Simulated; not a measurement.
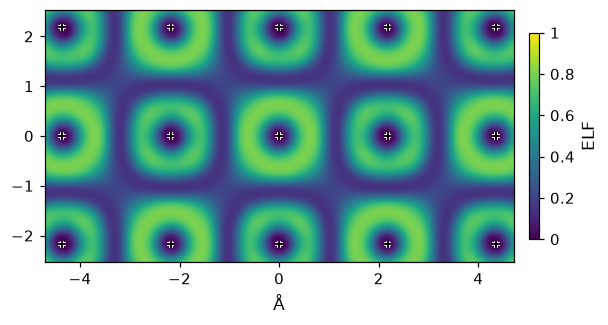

The electron localisation function on a plane through atoms (crosses mark nuclei in the plane).

Theory: DFT, PBE, PAW with the program's default frozen-core files, scalar-relativistic.

Candidates:
A. CdTe, a = 6.13 Å, b = 6.19 Å, c = 6.03 Å, α = 90.00°, β = 90.00°, γ = 90.00°. Space group Cmcm; a structure from a database of computed crystals, not necessarily the ambient phase; changed on purpose from its base cell (zz strain of -1 %, PAW files).
B. Ti, a = 2.90 Å, b = 2.90 Å, c = 4.06 Å, α = 90.00°, β = 90.00°, γ = 90.00°. Space group I4/mmm; changed on purpose from its base cell (equal xx and yy strain of +1 %, PAW files); computed pressure about 2 GPa in this cell; computed without spin polarisation.
C. TaN, a = 4.36 Å, b = 4.36 Å, c = 4.36 Å, α = 90.00°, β = 90.00°, γ = 90.00°. Space group Fm-3m; computed pressure about 14 GPa in this cell.

**Which system is this?**

Candidate C: TaN on the (010) plane of the conventional cell, which holds Ta and N. Ta–N (2.18 Å): the ELF peaks at about 0.80 in the valence shell of N, 0.7 Å from its nucleus, and is about 0.15 at the midpoint; no localised pair shows between them. Ta–Ta (3.08 Å): the ELF is about 0.20 at the midpoint: no localised pair shows between them.

Cost: 3 timed runs behind this needed 3.9 to 30 s of wall time each, on one thread of Arm Neoverse V2 or Intel Xeon Platinum 8259CL (Skylake/Cascade Lake). Launch command of the longest: `dft run input.yaml --threads 1 --pin off --max-ram 4096MiB --backend cpu --events-out ev --progress --plain --runs-dir out`. The hosts were shared, so the times are rough. The program was a development build.
